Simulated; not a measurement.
**Run report: Mg2Si, geometry relaxation**

Mg2Si (Fm-3m, 3 atoms in the cell), computed with DFT PBEsol, scalar-relativistic, plane waves, PAW, no spin polarisation.

The structure derives from an entry of the Crystallography Open Database.

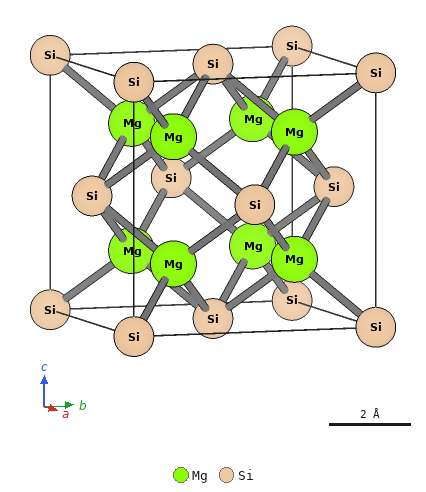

Fig. 1: The starting structure (ball-and-stick view of the cell 4 times as large as that of the calculation, set on its symmetry axes, seen slightly off an axis).

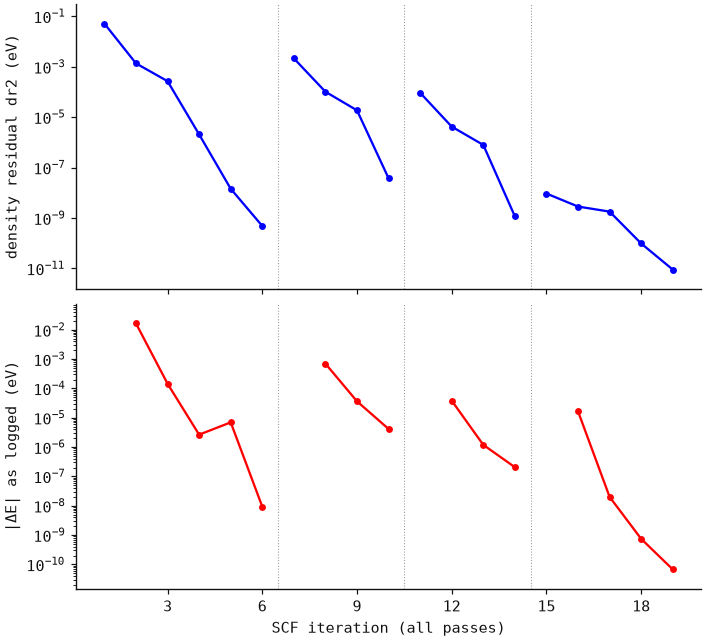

Fig. 2: Convergence of the self-consistent field: density residual dr2 and size of the energy change against the SCF iteration. The dotted lines part the SCF passes of the relaxation: geometry steps, rejected trials and re-solves on a re-selected basis. The passes take 6, 4, 4 and 5 iterations.

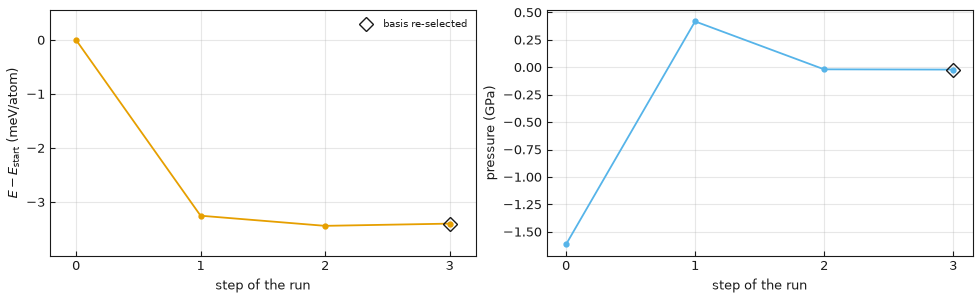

Fig. 3: Progress of the relaxation, step by step (the first geometry is step 0 here and step 1 in the log).

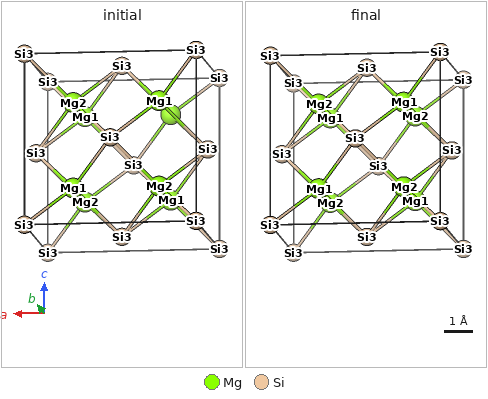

Fig. 4: Before (left) and after (right) the relaxation, at one scale (ball-and-stick view of the cell 4 times as large as that of the calculation, set on its symmetry axes, seen at an oblique angle). After 2 geometry steps the energy has fallen by 3.4 meV per atom. All forces vanish by symmetry, so only the cell relaxes. Pressure: −1.62 GPa at the start and −0.02 GPa at the end. The atoms keep their places relative to the cell (all moves are under 0.005 Å). Cell: a = b = c 6.391 → 6.327 Å (−1.0 %). Volume −3.0 %. Distances before and after: Mg1–Si3 2.767 → 2.740 Å. The space group stays Fm-3m (No. 225). A last SCF at the same geometry on a re-selected plane-wave basis shifts the energy by +0.0 meV per atom. (Atoms are counted from 1 in the order of the input.)

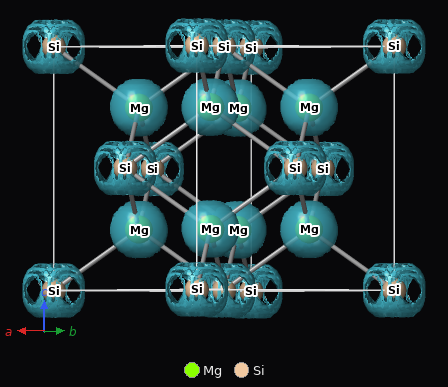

Fig. 5: Isosurface of the valence electron density at 0.4 e/Å³ (cyan), seen at an oblique angle. Sticks mark near contacts. The outline is the cell set on symmetry axes. At this value the density breaks into separate islands; it holds about 65 % of the electrons treated as valence (semicore included). It is pinched off along the Mg–Si (2.74 Å) contacts. On the grid the lowest density along these lines, outside the cores, is 0.18 e/Å³ (Mg–Si, 2.74 Å). The fields are those of the smooth PAW valence density.

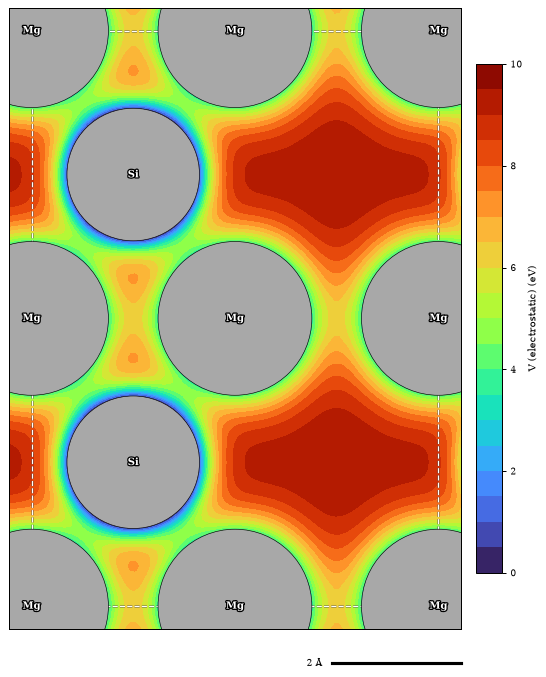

Fig. 6: Electrostatic potential energy of an electron on the (101) plane of the conventional cell. Grey discs, where drawn, cover atomic cores. Atoms in the plane: Mg and Si. Outside the cores the potential energy rises away from the atoms and is highest about 2.7 Å from the nearest atoms; outside the discs it spans about 9 eV, and its zero is arbitrary.

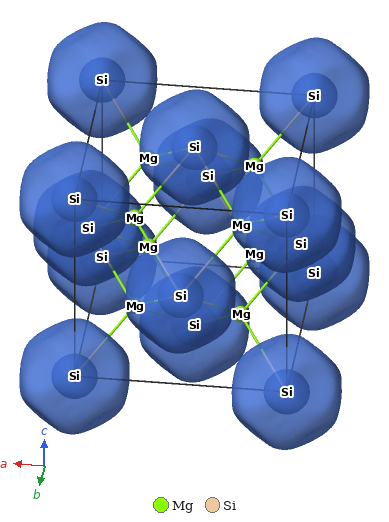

Fig. 7: Isosurface of the ELF at 0.6 (blue), seen at an oblique angle. Only the valence region is drawn (cores and ρ < 0.01 e/Å³ removed). Sticks mark near contacts. The outline is the cell set on symmetry axes. Along the contacts the grid gives the following. Mg–Si (2.74 Å): the ELF is about 0.80 at the midpoint.

These pictures come from the run below.

The input:
```yaml
crystal:
  lattice:
    - [0.0, 3.1955, 3.1955]
    - [3.1955, 0.0, 3.1955]
    - [3.1955, 3.1955, 0.0]
  atoms:
    - { symbol: Mg, position: [0.25, 0.25, 0.25] }
    - { symbol: Mg, position: [0.75, 0.75, 0.75] }
    - { symbol: Si, position: [0.0, 0.0, 0.0] }
basis:
  ecutwfc: 420
kpoints:
  mp_grid: { grid: [10, 10, 10] }
hamiltonian:
  xc: pbesol
scf:
  occupations: { method: gaussian, width: 0.01 }
output:
  forces: true
  stress: true
  eigenvalues: true
  write_density: true
  write_potential: true
  elf: true
  volumetric_format: npy
relax:
  adjacent_minimum: "off"
  f_tol: 0.005
  max_steps: 80
  cell: { stress_tol: 0.05 }
```

Launched with:
```bash
dft run input.yaml --threads 1 --pin off --max-ram 2560MiB --backend cpu --events-out ev --progress --plain --runs-dir out
```

Output:
```
Engine: dft, aarch64-unknown-linux-gnu
Pseudopotentials: kind: paw
Pseudopotential: Mg, paw, valence charge 10, recommended cutoff 420 eV (normal), Mg.paw
Pseudopotential: Si, paw, valence charge 4, recommended cutoff 420 eV (normal), Si.paw
Functional definition: PBEsol
  exchange = pbesol_x
  correlation = pbesol_c
Crystal: 3 atoms, lattice volume = 65.260 Å³
Basis set: ecut = 420 eV, 1243 PW (Γ), exchange–correlation on 64×64×64 points (8 copies of the dense FFT grid, shifted against one another)
Bands: 16, of which v1, the nominal top of the filled ones, is band 12 counted from 1 (11 counted from 0)
Symmetry: 48 space group operations
Space group: Fm-3m (ITA 225), of the structure as read, at distance tolerance 4.0e-5 Å
k-points: 47 of 1000
Non-local potential: Mg, projectors of the file, l = 0: 3, l = 1: 2, l = 2: 1
Non-local potential: Si, projectors of the file, l = 0: 2, l = 1: 2, l = 2: 2
PAW form: soft (Blöchl's): semilocal exchange-correlation on the pseudo side does not see the compensation charge
PAW frozen core: Mg, regenerated for the run's functional, and the local potential with it (the file was generated under x = pbe(κ = 0.804, μ = 0.2195149727645171), c = pbe(β = 0.06672455060314922))
PAW frozen core: Si, regenerated for the run's functional, and the local potential with it (the file was generated under x = pbe(κ = 0.804, μ = 0.2195149727645171), c = pbe(β = 0.06672455060314922))
PAW one-centre angular grid: Mg, 110 points (default); XC on 64 Gauss nodes
PAW one-centre angular grid: Si, 110 points (default); XC on 64 Gauss nodes
Initial density: superposition of atomic densities (neutral atoms: chi_scale 0, normalization atom), corrected by the library's trained network
Initial wavefunctions: pseudopotential atomic-orbital guess
Functional: x = pbesol(κ = 0.804, μ = 0.12345679012345678), c = pbesol(β = 0.046)
SCF iter   1: F=—  HF=-4446.072011 eV  |F-HF|=—  |Δ(HF+E_count)|=         —  Δρ=5.62e-3  dr2=5.13e-2  ethr=1.77e-3  ⟨swp⟩=6.0  Hψ=3932  notcnv=0
preconditioner: auto → none  [insulator: Δε(μ)=0.028 eV  Ē_g=6.895 eV  σ=0.010 eV  W_gap=0.95  n_scr=14 (ndim 8)  ℏωp=13.0 eV  f_vac=0.012  D(μ)=0.09/eV (n_scr^D=0)  ε∞_Penn≈4.6]
SCF iter   2: F=—  HF=-4446.055542 eV  |F-HF|=—  |Δ(HF+E_count)|=   1.65e-2  Δρ=1.48e-3  dr2=1.36e-3  ethr=2.14e-4  ⟨swp⟩=2.8  Hψ=1501  notcnv=0
SCF iter   3: F=—  HF=-4446.055398 eV  |F-HF|=—  |Δ(HF+E_count)|=   1.45e-4  Δρ=6.04e-4  dr2=2.68e-4  ethr=5.68e-6  ⟨swp⟩=3.0  Hψ=1396  notcnv=0
SCF iter   4: F=—  HF=-4446.055400 eV  |F-HF|=—  |Δ(HF+E_count)|=   2.65e-6  Δρ=6.10e-5  dr2=2.07e-6  ethr=1.12e-6  ⟨swp⟩=1.0  Hψ=752  notcnv=0
SCF iter   5: F=—  HF=-4446.055393 eV  |F-HF|=—  |Δ(HF+E_count)|=   6.97e-6  Δρ=6.17e-6  dr2=1.45e-8  ethr=8.63e-9  ⟨swp⟩=1.3  Hψ=775  notcnv=0
SCF iter   6: F=-4446.055393 eV  HF=-4446.055393 eV  |F-HF|=8.37e-11  |Δ(HF+E_count)|=   9.28e-9  Δρ=8.19e-7  dr2=4.85e-10  ethr=6.03e-11  ⟨swp⟩=5.4  Hψ=3785  notcnv=0
SCF 1 converged in 6 iterations: F = -4446.055393 eV  dr2 = 4.85e-10
  greatest PAW one-centre occupation: 1.000 electrons in one spin orbital (limit 2), on the Mg atom at site 1 (counted from 0), in its partial waves of l = 0
relax step   1: F+E_penalty+E_count = -4446.05539332 eV  Δ(F+E_penalty+E_count) = +0.000e0 eV  max|allowed force component| = 4.009e-17 eV/Å  Δτ_max = 0.0000 Å  P = -1.615 GPa  Ω = 65.260 Å³  (6 SCF iters, dr2 threshold 1.00e-7 eV, accepted)
Crystal: 3 atoms, lattice volume = 62.827 Å³
Initial density: handed on by an earlier stage of this run
Initial wavefunctions: those handed on with the density
iter 1 solved again at ethr=8.98e-6 eV; its pass at ethr=3.10e-3 eV (dr2=2.16e-3 eV) is discarded
SCF iter   1: F=—  HF=-4446.065893 eV  |F-HF|=—  |Δ(HF+E_count)|=         —  Δρ=1.16e-3  dr2=2.15e-3  ethr=8.98e-6  ⟨swp⟩=1.4  Hψ=4701  notcnv=0
preconditioner: auto → none  [insulator: Δε(μ)=0.131 eV  Ē_g=7.100 eV  σ=0.010 eV  W_gap=1.00  n_scr=14 (ndim 8)  ℏωp=13.3 eV  f_vac=0.001  D(μ)=0.00/eV (n_scr^D=0)  ε∞_Penn≈4.5]
SCF iter   2: F=—  HF=-4446.065192 eV  |F-HF|=—  |Δ(HF+E_count)|=   7.00e-4  Δρ=3.58e-4  dr2=1.02e-4  ethr=8.97e-6  ⟨swp⟩=2.1  Hψ=1130  notcnv=0
SCF iter   3: F=—  HF=-4446.065156 eV  |F-HF|=—  |Δ(HF+E_count)|=   3.64e-5  Δρ=1.58e-4  dr2=1.87e-5  ethr=4.26e-7  ⟨swp⟩=2.0  Hψ=917  notcnv=0
SCF iter   4: F=-4446.065152 eV  HF=-4446.065152 eV  |F-HF|=1.59e-8  |Δ(HF+E_count)|=   4.15e-6  Δρ=9.54e-6  dr2=3.78e-8  ethr=1.25e-9  ⟨swp⟩=7.9  Hψ=4531  notcnv=0
the search or the solves at the SCF's close seem to have found levels that the self-consistency loop had missed (the run counts 2). By its estimate they hold under 1e-12 electrons; where the run keeps them, the occupations were computed again with them
SCF 2 converged in 4 iterations: F = -4446.065152 eV  dr2 = 3.78e-8
relax step   2: F+E_penalty+E_count = -4446.06515180 eV  Δ(F+E_penalty+E_count) = -9.758e-3 eV  max|allowed force component| = 5.860e-17 eV/Å  Δτ_max = 0.0000 Å  P = +0.418 GPa  Ω = 62.827 Å³  energy of the carried Pulay correction = +1.741e-4 eV  (4 SCF iters, dr2 threshold 3.00e-7 eV, accepted)
Crystal: 3 atoms, lattice volume = 63.312 Å³
iter 1 solved again at ethr=4.12e-7 eV; its pass at ethr=3.10e-3 eV (dr2=9.90e-5 eV) is discarded
SCF iter   1: F=—  HF=-4446.065755 eV  |F-HF|=—  |Δ(HF+E_count)|=         —  Δρ=2.38e-4  dr2=9.25e-5  ethr=4.12e-7  ⟨swp⟩=2.0  Hψ=4657  notcnv=0
preconditioner: auto → none  [insulator: Δε(μ)=0.110 eV  Ē_g=7.058 eV  σ=0.010 eV  W_gap=1.00  n_scr=14 (ndim 8)  ℏωp=13.2 eV  f_vac=0.003  D(μ)=0.00/eV (n_scr^D=0)  ε∞_Penn≈4.5]
SCF iter   2: F=—  HF=-4446.065717 eV  |F-HF|=—  |Δ(HF+E_count)|=   3.82e-5  Δρ=7.20e-5  dr2=4.22e-6  ethr=3.85e-7  ⟨swp⟩=2.0  Hψ=935  notcnv=0
SCF iter   3: F=—  HF=-4446.065716 eV  |F-HF|=—  |Δ(HF+E_count)|=   1.19e-6  Δρ=3.19e-5  dr2=7.94e-7  ethr=1.25e-9  ⟨swp⟩=9.5  Hψ=5186  notcnv=0
SCF iter   4: F=-4446.065715 eV  HF=-4446.065715 eV  |F-HF|=6.96e-10  |Δ(HF+E_count)|=   2.06e-7  Δρ=1.63e-6  dr2=1.17e-9  ethr=1.25e-9  ⟨swp⟩=9.0  Hψ=4501  notcnv=0
SCF 3 converged in 4 iterations: F = -4446.065715 eV  dr2 = 1.17e-9
relax step   3: F+E_penalty+E_count = -4446.06571543 eV  Δ(F+E_penalty+E_count) = -5.636e-4 eV  max|allowed force component| = 6.630e-17 eV/Å  Δτ_max = 0.0000 Å  P = -0.019 GPa  Ω = 63.312 Å³  energy of the carried Pulay correction = +1.388e-4 eV  (4 SCF iters, dr2 threshold 3.00e-7 eV, accepted)
Basis set: ecut = 420 eV, 1243 PW (Γ), exchange–correlation on 60×60×60 points (8 copies of the dense FFT grid, shifted against one another)
Initial wavefunctions: pseudopotential atomic-orbital guess (no wavefunctions were taken with the density)
iter 1 solved again at ethr=2.13e-7 eV; its pass at ethr=3.10e-3 eV (dr2=5.10e-5 eV) is discarded
SCF iter   1: F=—  HF=-4446.065609 eV  |F-HF|=—  |Δ(HF+E_count)|=         —  Δρ=1.23e-5  dr2=9.37e-9  ethr=2.13e-7  ⟨swp⟩=3.1  Hψ=5811  notcnv=0
eigensolver tolerance schedule: the retry pair's looser diagonalisation over-reported the residual by 5446.77 of it (diagonalisation noise at 0.60 of the residual, at the tolerance the schedule requests for it); recorded, not acted on — ethr = c·dr2/N_el stays at c = 1.0e-1
preconditioner: auto → none  [insulator: Δε(μ)=0.115 eV  Ē_g=7.060 eV  σ=0.010 eV  W_gap=1.00  n_scr=14 (ndim 8)  ℏωp=13.2 eV  f_vac=0.003  D(μ)=0.00/eV (n_scr^D=0)  ε∞_Penn≈4.5]
SCF iter   2: F=—  HF=-4446.065592 eV  |F-HF|=—  |Δ(HF+E_count)|=   1.66e-5  Δρ=6.34e-6  dr2=2.86e-9  ethr=3.90e-11  ⟨swp⟩=3.0  Hψ=1696  notcnv=0
SCF iter   3: F=—  HF=-4446.065592 eV  |F-HF|=—  |Δ(HF+E_count)|=   2.00e-8  Δρ=1.42e-6  dr2=1.80e-9  ethr=1.19e-11  ⟨swp⟩=2.0  Hψ=1316  notcnv=0
SCF iter   4: F=—  HF=-4446.065592 eV  |F-HF|=—  |Δ(HF+E_count)|=  7.40e-10  Δρ=4.51e-7  dr2=9.82e-11  ethr=7.51e-12  ⟨swp⟩=2.1  Hψ=978  notcnv=0
SCF iter   5: F=-4446.065592 eV  HF=-4446.065592 eV  |F-HF|=8.19e-12  |Δ(HF+E_count)|=  6.73e-11  Δρ=1.31e-7  dr2=9.06e-12  ethr=1.00e-12  ⟨swp⟩=6.0  Hψ=3221  notcnv=0
SCF 4 converged in 5 iterations: F = -4446.065592 eV  dr2 = 9.06e-12
relax step   4: F+E_penalty+E_count = -4446.06559229 eV  Δ(F+E_penalty+E_count) = +1.231e-4 eV  max|allowed force component| = 3.045e-17 eV/Å  Δτ_max = 0.0000 Å  P = -0.022 GPa  Ω = 63.312 Å³  stress off target by 2.15e-2 GPa  SCF on the basis re-selected at this cell (its energy is not comparable with the rows above)  (5 SCF iters)
basis re-selected at this cell: Δ(F+E_penalty+E_count) = +1.231e-4 eV, ΔP = -0.002 GPa vs the last step (what re-selecting the basis moved, of the pressure what is left beyond the Pulay correction that the steps carried, after the strain that the cell walked since its last selection, with what the two solves' SCF thresholds leave and, on support functions, any second-order correction that the steps lacked; it is no measure of the basis error at this ecutwfc). The dense FFT grid was sized anew with the basis: this SCF ran on 30×30×30 points, the steps before it on 32×32×32, so part of this shift can come from that change (see relax.cell in the input reference). This SCF's stress stands 2.15e-2 GPa from its target on what of the cell is left free (relax.cell.stress_tol is 5.00e-2 GPa) and its largest allowed force component is 3.05e-17 eV/Å (relax.f_tol is 5.00e-3 eV/Å): within both
SCF converged after 5 iterations
Free energy (F): -4446.065592 eV
Harris-Foulkes:  -4446.065592 eV  (|F-HF|=8.19e-12)
Internal energy: -4446.065592 eV  (E = F + TS)
E sigma→0 (E₀):  -4446.065592 eV
Fermi energy:    5.989237 eV
--- Per-component energies (eV) ---
  E_band       = -699.193060
  E_kinetic    = 190.891642
  E_local      = -3391.082764  (includes V_loc(G=0)·N_el)
  E_nonlocal   = 218.412766
  E_hartree    = 1229.554670
  E_xc         = -111.731473
  E_vxc        = -120.843837  (∫ρ·V_xc dr)
  E_paw        = -1061.234654  (= ΣΔE_a)
  E_vpaw       = -55.680350  (= ΣTr[D̂ρ^β])
  E_aug_tail   = 0.000001  (compensation charges beyond the density's cutoff)
  E_ewald      = -1521.025065
  E_core_change = 0.149285  (= ΣΔE_core)
  E_smearing   = -0.000000  (= −TS)
  E_closure    = -0.000000  (closes the sum)
  Σ components = -4446.065592   (vs F -4446.065592, Δ=0.00e0)
--- Forces (eV/Å), atoms counted from 1 ---
  atom   1  Mg    -0.00000000    -0.00000000     0.00000000
  atom   2  Mg    -0.00000000     0.00000000    -0.00000000
  atom   3  Si     0.00000000     0.00000000     0.00000000
  max |Σ_I F_I| component: 3.01e-17 eV/Å
--- Stress (GPa, compression-positive) ---
       -0.021529      -0.000000      -0.000000
       -0.000000      -0.021529      -0.000000
       -0.000000      -0.000000      -0.021529
  P = ⅓ Tr σ = -0.0215 GPa (-0.215 kbar)
--- Band table (eV; the first three rows and the last of 47) ---
  k-point 0: bands = ["-69.5920", "-69.5886", "-36.5404", "-36.5404", "-36.5404", "-36.5249", "-36.5249", "-36.5249", "-3.2366", "5.9317", "5.9317", "5.9317", "7.8040", "8.4928", "8.4928", "8.4928"]
  k-point 1: bands = ["-69.5919", "-69.5887", "-36.5401", "-36.5400", "-36.5400", "-36.5253", "-36.5253", "-36.5253", "-3.1449", "5.0951", "5.8259", "5.8259", "8.0191", "8.6838", "8.6838", "8.9441"]
  k-point 2: bands = ["-69.5917", "-69.5890", "-36.5391", "-36.5390", "-36.5390", "-36.5266", "-36.5264", "-36.5264", "-2.8780", "3.7635", "5.6064", "5.6064", "7.7556", "8.9593", "8.9593", "10.1842"]
  k-point 46: bands = ["-69.5905", "-69.5901", "-36.5438", "-36.5431", "-36.5358", "-36.5299", "-36.5228", "-36.5223", "-1.1651", "2.0051", "2.6542", "3.2765", "8.0931", "8.6241", "10.3504", "10.4639"]
--- Relaxed structure (3 steps of the walk, 3 accepted, 1 SCFs on fresh bases) ---
  F+E_penalty+E_count = -4446.06559229 eV   max|allowed force component| = 3.045e-17 eV/Å   (the final SCF, on the basis selected at the relaxed cell)
  cell:  # Å, volume = 63.3122 Å³
    - [-2.5476860164477955e-34, 3.1633884227354363, 3.1633884227354367]
    - [3.1633884227354367, 4.776911280839616e-35, 3.1633884227354367]
    - [3.1633884227354367, 3.1633884227354363, -2.0699948883638332e-34]
  atoms:
    - { symbol: Mg, position: [0.25, 0.25, 0.25] }
    - { symbol: Mg, position: [0.7500000000000001, 0.7500000000000001, 0.7500000000000001] }
    - { symbol: Si, position: [-5.351584205093381e-34, 3.757985076271948e-34, 3.34048930975865e-34] }
```

Trajectory as extended XYZ (Å, eV, eV/Å), 4 frames, from step=1 to step=4:
```
3
Lattice="0.0000 3.1955 3.1955 3.1955 0.0000 3.1955 3.1955 3.1955 0.0000" Properties=species:S:1:pos:R:3:forces:R:3 step=1 energy=-4446.05539 pressure_GPa=-1.62
Mg    1.5978    1.5978    1.5978    0.0000   0.0000   0.0000
Mg    4.7932    4.7932    4.7932    0.0000   0.0000   0.0000
Si    0.0000    0.0000    0.0000    0.0000   0.0000   0.0000
3
Lattice="0.0000 3.1553 3.1553 3.1553 0.0000 3.1553 3.1553 3.1553 0.0000" Properties=species:S:1:pos:R:3:forces:R:3 step=2 energy=-4446.06515 pressure_GPa=0.42
Mg    1.5776    1.5776    1.5776    0.0000   0.0000   0.0000
Mg    4.7329    4.7329    4.7329    0.0000   0.0000   0.0000
Si    0.0000    0.0000    0.0000    0.0000   0.0000   0.0000
3
Lattice="0.0000 3.1634 3.1634 3.1634 0.0000 3.1634 3.1634 3.1634 0.0000" Properties=species:S:1:pos:R:3:forces:R:3 step=3 energy=-4446.06571 pressure_GPa=-0.02
Mg    1.5817    1.5817    1.5817    0.0000   0.0000   0.0000
Mg    4.7451    4.7451    4.7451    0.0000   0.0000   0.0000
Si    0.0000    0.0000    0.0000    0.0000   0.0000   0.0000
3
Lattice="0.0000 3.1634 3.1634 3.1634 0.0000 3.1634 3.1634 3.1634 0.0000" Properties=species:S:1:pos:R:3:forces:R:3 step=4 energy=-4446.06559 pressure_GPa=-0.02
Mg    1.5817    1.5817    1.5817    0.0000   0.0000   0.0000
Mg    4.7451    4.7451    4.7451    0.0000   0.0000   0.0000
Si    0.0000    0.0000    0.0000    0.0000   0.0000   0.0000
```

Results in brief:

- outcome: converged
- space group (tolerance 0.01 Å): Fm-3m (225)
- electrons treated: 24
- free energy: −4446.0656 eV
- Fermi energy: 5.989 eV
- gap on the k-point mesh: 0.12 eV
- pressure: −0.02 GPa
- final volume: 63.31 Å³
- largest force (length of the vector) at the end: under 0.001 eV/Å
- final cell: a = 4.474 Å, b = 4.474 Å, c = 4.474 Å, α = 60.00°, β = 60.00°, γ = 60.00°
- hardware: 1 thread of Arm Neoverse V1, 24 GiB of memory available, shared host
- wall time: 13 s
- peak memory: 0.35 GiB
